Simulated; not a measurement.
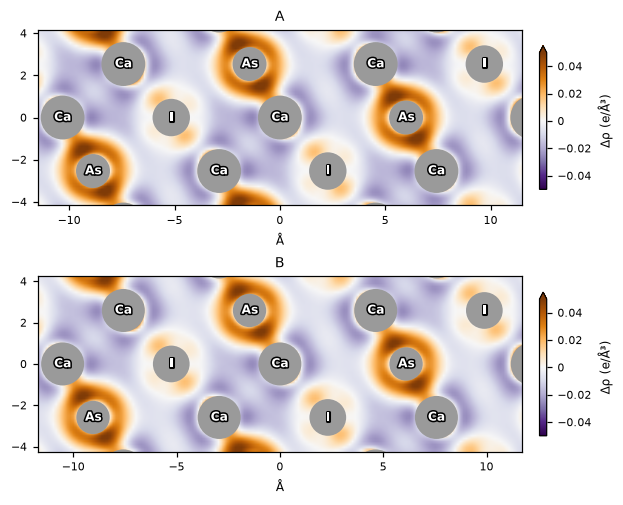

Ca2AsI: deformation density on the (110) plane of the conventional cell at two volumes, with the same fractional coordinates and one colour scale. Grey discs cover the cores. Panel B has 106 % of the volume of panel A.

Space group R-3m.

Level of theory: DFT LDA, scalar-relativistic, plane waves, PAW.

### What changes between the database cell and the scaled one?

From A to B, As–Ca goes from 2.92 to 2.98 Å, and Δρ at its midpoint from +0.044 to +0.041 e/Å³.
- From A to B, Ca–I goes from 3.41 to 3.48 Å, and Δρ at its midpoint stays at about zero.
- The pressure is −3.0 GPa in A and −4.5 GPa in B.
- Bader charges in A: Ca +1.35, As −1.87 and I −0.83 e; in B: Ca +1.37, As −1.89 and I −0.85 e.
- The rearranged charge is 0.21 e an atom in A and 0.21 e in B.

Run times: 120 s (base cell) and 2.1 min (scaled cell), on 1 thread of Arm Neoverse N1 (shared host).
